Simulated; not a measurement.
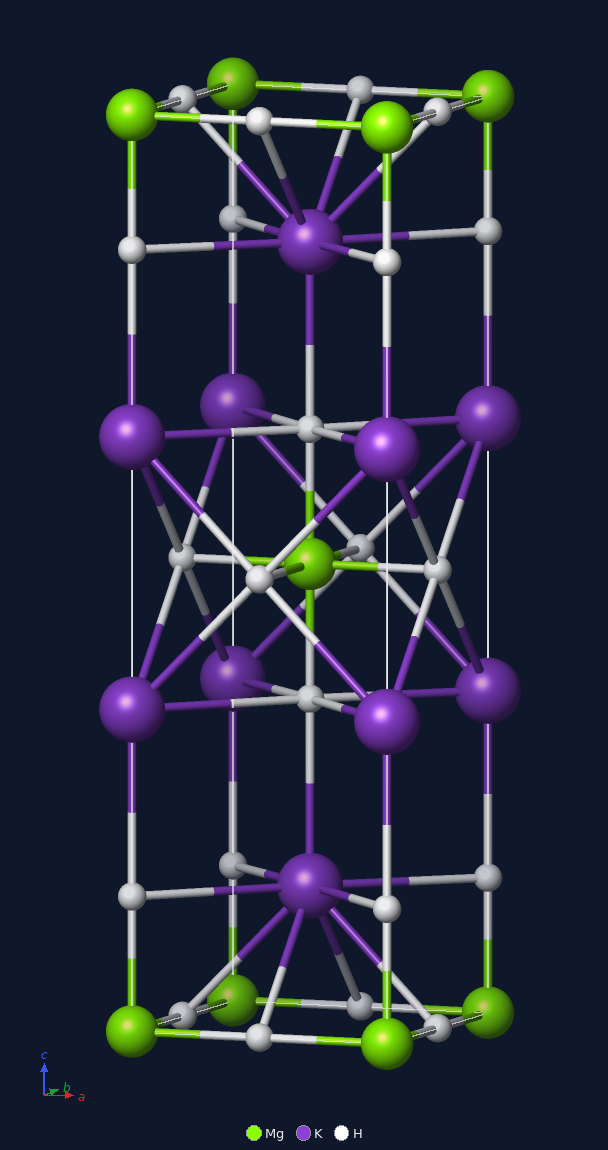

Shown here is a ball-and-stick view of the crystal, taken slightly off an axis. The outline marks the conventional unit cell. Cell: a = 4.03 Å, b = 4.03 Å, c = 13.56 Å, α = 90.00°, β = 90.00°, γ = 90.00°.

Provenance: a structure as deposited in the Crystallography Open Database, scaled to 99.3 % of the listed volume; not relaxed. The program was used for an electronic-structure calculation on it.

Caption:

Answer. It has the composition K2MgH4. The structure has I4/mmm (No. 139) symmetry and a body-centred tetragonal lattice. In the cell are 4 K, 2 Mg, 8 H, which makes 2 formula units. Mg sits among six H in an octahedral arrangement at about 2.0 Å. About every K there are nine H at about 2.8 Å. H takes two kinds of site: 4e with five K and one Mg in a distorted octahedral arrangement (about 2.8 Å to K, 2.0 Å to Mg); 4c with four K and two Mg in a distorted octahedral arrangement (about 2.8 Å to K, 2.0 Å to Mg). The bonds build a three-dimensional framework.

Calculation details: DFT, PAW plane waves, PBEsol; plane-wave cutoff 420 eV, k-points about 0.23 Å⁻¹ apart, cold smearing of 0.27 eV, no spin polarisation.

What does the calculation say: metal or gapped?

Answer. An insulator at this level, with a gap of 3.16 eV on the k-mesh.

What does a Bader analysis give?

Answer. K +0.75 e; Mg +1.59 e; H -0.77 e.

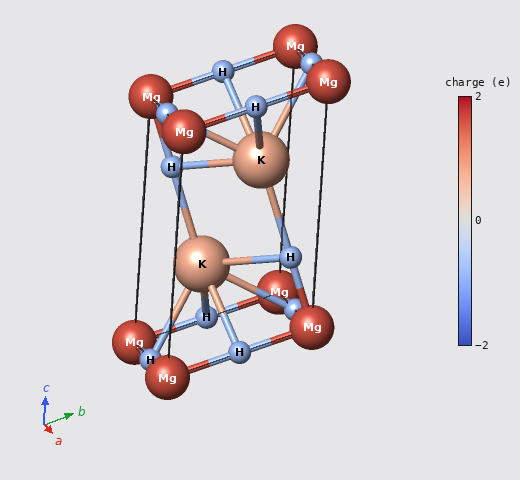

The atoms coloured by those charges. The run's cell of 7 atoms is drawn, so axes and origin can differ from the first picture.

Is the structure in equilibrium?

Answer. No. The largest force is 0.26 eV/Å, on K. The pressure is -0.8 GPa, so the cell would contract.

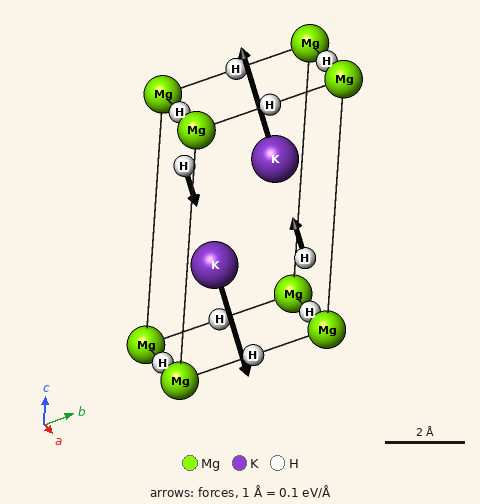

The forces as arrows. The run's cell of 7 atoms is drawn, so axes and origin can differ from the first picture.

Cost: the run behind this (7 atoms in its input) took 40 s of wall time on one thread (processor not recorded). The program was a development build.
